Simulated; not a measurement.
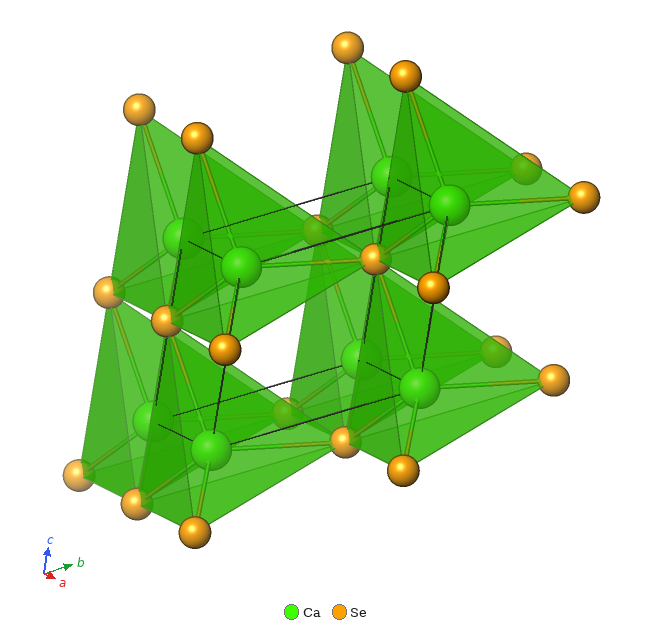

Polyhedral representation of a periodic structure, projected slightly off an axis. Atoms at the boundary of the simulation cell (the box) are drawn once for each face, edge or corner they touch. Some atoms of the next cells are drawn as well.

Input for the calculation:
```yaml
crystal:
  lattice:
    - [0.0, 3.432, 3.3]
    - [3.432, 0.0, 3.3]
    - [3.432, 3.432, 0.0]
  atoms:
    - { symbol: Ca, position: [0.0, 0.0, 0.0] }
    - { symbol: Se, position: [0.75, 0.75, 0.75] }
basis:
  ecutwfc: 420
kpoints:
  mp_grid: { grid: [6, 6, 6] }
hamiltonian:
  xc: pbe
scf:
  occupations: { method: gaussian, width: 0.05 }
output:
  forces: true
  stress: true
  eigenvalues: true
```
Run as:
```sh
dft run input.yaml --threads 1 --pin off --max-ram 1228MiB --backend cpu --events-out ev --progress --plain --runs-dir out
```

All computed values are from DFT PBE, scalar-relativistic, plane waves, PAW. Settings: an energy cutoff of 420 eV, k-point mesh 6×6×6, Gaussian smearing of 0.05 eV, no spin polarisation.

What is the electronic character?

Answer. A semiconductor at this level, with a gap of 2.87 eV on the k-mesh (the true edges may lie between mesh points, so the gap can be somewhat smaller).

How far is the cell from zero pressure?

Answer. The computed pressure is -2.3 GPa (stretched: it would shrink).

Its origin is a structure listed in the Materials Project. The cell was then strained or its atoms displaced on purpose. It was run through an electronic-structure code as a DFT input.

The PBE single point behind this (2 atoms in its input) took 4.3 s on one thread (processor not recorded). The program was a development build.
